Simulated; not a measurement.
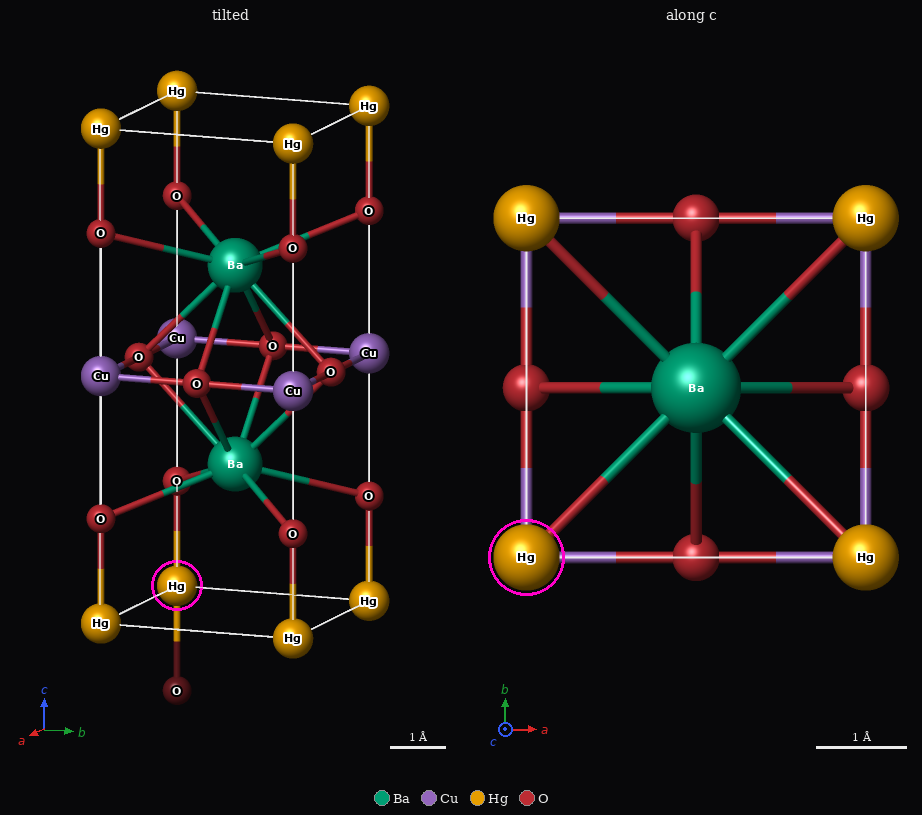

Structure drawing (ball-and-stick), viewed slightly off an axis and along the c axis. The edges of the conventional unit cell are marked. The neighbours of the ringed atom that lie outside the box are added in fainter colours.

Q: What ratio of elements does the structure have?

A: Ba$_{2}$CuHgO$_{4}$. The cell holds 2 Ba, 1 Cu, 1 Hg, 4 O, counting shared atoms by their share.

Q: Identify the circled atom and its coordination.

A: It is the only mercury atom in the cell, bonded to two O in a linear arrangement at about 2.0 Å.

Q: Identify the Bravais lattice.

A: Primitive tetragonal.

Q: What space-group symmetry does the structure have?

A: P4/mmm (No. 123), with Ba on 2h, Cu on 1b, Hg on 1a, O on 2g and O on 2e.

Q: Describe the environment of the Ba atoms.

A: Eight O at about 2.7 to 2.8 Å.

Q: Describe the bonded network.

A: The bonds build a three-dimensional framework.

Its origin is a structure listed in the Materials Project. It was relaxed at fixed volume with DFT PBEsol, scalar-relativistic, plane waves, PAW.

At this level of theory the run's own cell isn't at rest (compressed, at 5 GPa), so its distances can differ from those at equilibrium, the more so the softer the solid.

Time and hardware: a run of the PBEsol fixed-volume relaxation behind this (8 atoms in its input) took 37 s of wall time on 2 threads of AMD EPYC 9R45 (Zen 5), with a peak memory of 0.75 GiB. Launch command: `dft run input.yaml --threads 2 --pin off --max-ram 5120MiB --backend cpu --events-out ev --progress --plain --runs-dir out`. The host was shared with other jobs. The program was a development build.
